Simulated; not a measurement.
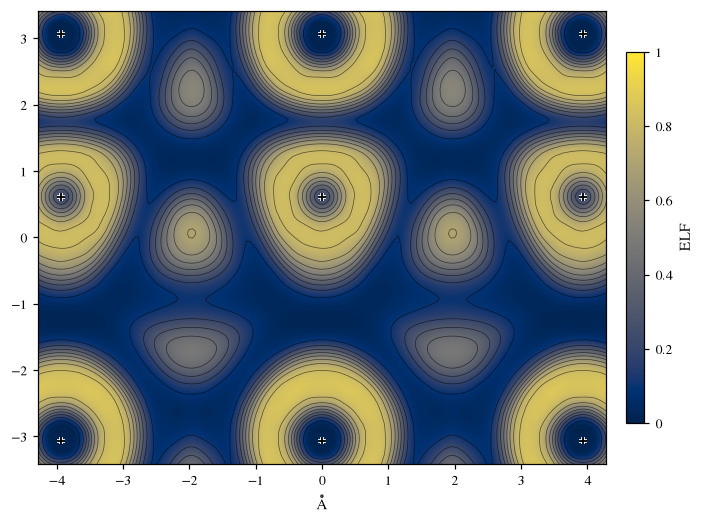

The electron localisation function on a plane through atoms (crosses mark nuclei in the plane).

The calculation used DFT r2SCAN, scalar-relativistic, plane waves, PAW.

Candidates:
A. La₂O₃, a = 3.94 Å, b = 3.94 Å, c = 6.13 Å, α = 90.00°, β = 90.00°, γ = 120.00°. Space group P-3m1; a cell that goes back to a database of computed crystals (as listed there, or changed since), not necessarily the ambient phase.
B. Si, a = 5.44 Å, b = 5.44 Å, c = 5.44 Å, α = 90.00°, β = 90.00°, γ = 90.00°. Space group Fd-3m; a cell that goes back to a database of computed crystals (as listed there, or changed since), not necessarily the ambient phase.

### Which candidate gave the map?

Candidate A: La₂O₃ on the (100) plane of the conventional cell, which holds La and O. La–O (2.45 Å): the ELF is about 0.25 at the midpoint; an ionic contact with no shared pair.

Of two timed runs behind this (r2SCAN cell relaxation; inputs of 2 to 5 atoms), the shorter needed 2.1 s of wall time and the longer 18 s, on 8 threads of Intel Xeon at 2.7 GHz. The hosts were shared, so the times are rough. The program was a development build.
